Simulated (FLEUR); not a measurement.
```
CELL_PARAMETERS angstrom
2.88860 0.00000 0.00000
0.00000 2.88860 0.00000
0.00000 0.00000 3.87145
ATOMIC_POSITIONS crystal
Rh 0.50000 0.50000 0.50000
Nb 0.00000 0.00000 0.00000
```

Space group P4/mmm.

All numbers below come from Kohn-Sham DFT of a periodic cell, r2SCAN, all-electron (FLEUR).

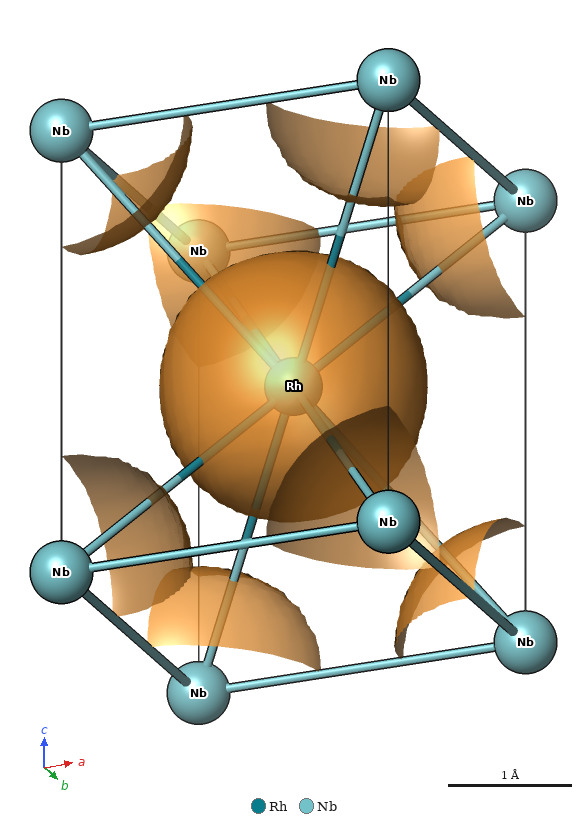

NbRh. Isosurface of the electron density at 0.5 e/Å³ (orange), seen at an oblique angle. Sticks mark near contacts.

> What does this surface tell about the bonding?

At this value the density breaks into separate islands. It bridges none of the near contacts. It is pinched off along the sampled Nb–Rh (2.81 Å), Rh–Rh (2.89 Å) and Nb–Nb (2.89 Å) contacts. On the grid the lowest density along these lines, outside the cores, is 0.3 e/Å³ (Nb–Rh, 2.81 Å), 0.29 e/Å³ (Rh–Rh, 2.89 Å) and 0.29 e/Å³ (Nb–Nb, 2.89 Å).

The r2SCAN single point behind this (2 atoms in its input) took 76 s (wall time) on one thread of Arm Neoverse V2. Launch command: `inpgen -f crystal.txt -profile fastHighL; fleur_MPI`. The host was shared, so the time is rough.
